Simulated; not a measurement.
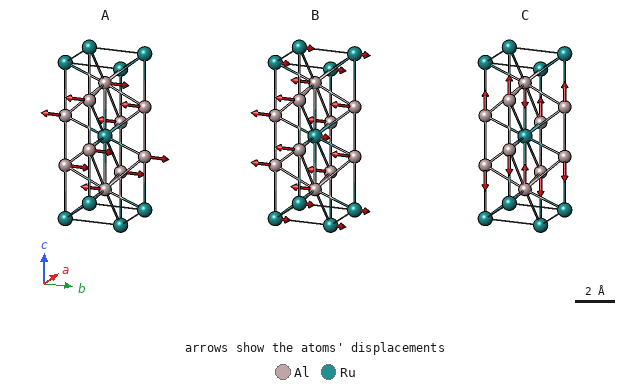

Three optical modes of crystalline Al2Ru at the zone centre, in no order (one member of each degenerate set). Displacements are drawn as red arrows; their common scale and sign are arbitrary. Style: ball-and-stick. Shown: the conventional cell (2 times the calculation's cell), from a free direction. Lengths and directions refer to the drawn axes.

Level of theory: DFT PBEsol, scalar-relativistic, plane waves, PAW. Settings: plane-wave cutoff 420 eV; k-point mesh 18 × 18 × 18; occupations fermi dirac; smearing width 0.15 eV; no spin polarisation.

The frequencies depend somewhat on the k-mesh and the smearing.

Q: Order them from the lowest to the highest frequency (imaginary ones first).

A: B (261 cm⁻¹), A (330 cm⁻¹), C (443 cm⁻¹). B, E_u: The Al sublattice moves against the Ru sublattice, along b; the kinetic energy is shared as Al 65 %, Ru 35 %. A, E_g: The Ru atoms stay at rest; all motion is along b; atoms of one kind move against one another, with no net shift of their sublattice. C, A₁g: The Ru atoms stay at rest; all motion is along c; atoms of one kind move against one another, with no net shift of their sublattice. The crystal is metallic in this run.

Cost: a run of the PBEsol phonon calculation behind this took 4.3 min on one thread of Arm Neoverse V2, with a peak memory of 1.7 GiB. The command was `dft run input.yaml --threads 1 --pin off --max-ram 3072MiB --backend cpu --events-out ev --progress --plain --runs-dir out`. The host was shared, so the time is rough. The program was a development build.
